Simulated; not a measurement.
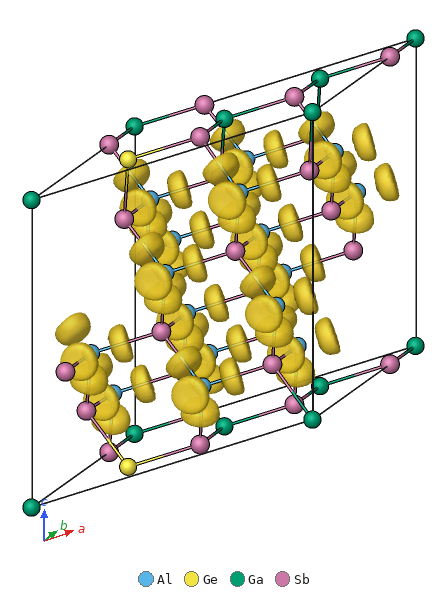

Figure 1: Al$_{16}$Ga$_{3}$GeSb$_{20}$ (cell with a defect). Isosurface of the electron localisation function at 0.75 (yellow), seen slightly off an axis. Core shells and regions of very low density are left out. Sticks mark near contacts.

Spin-polarised.

Method: DFT PBE, scalar-relativistic, plane waves, PAW.

Q: What do the ELF domains correspond to?

A: The surface consists of 64 regions between bonded Al–Sb atoms, counted in one cell of 40 atoms. Regions shared between cells count once. Along the contacts the grid gives the following. Ga–Sb (2.68 Å): the ELF peaks at about 0.70 between the atoms. Al–Sb (2.69 Å): the ELF peaks at about 0.90 between the atoms.

Timing: the PBE relaxation behind this (40 atoms in its input) took 3.9 min on 4 threads of Intel Xeon 6975P-C (Granite Rapids), with a peak memory of 5.7 GiB. The host was shared, so the time is rough. The program was a development build.
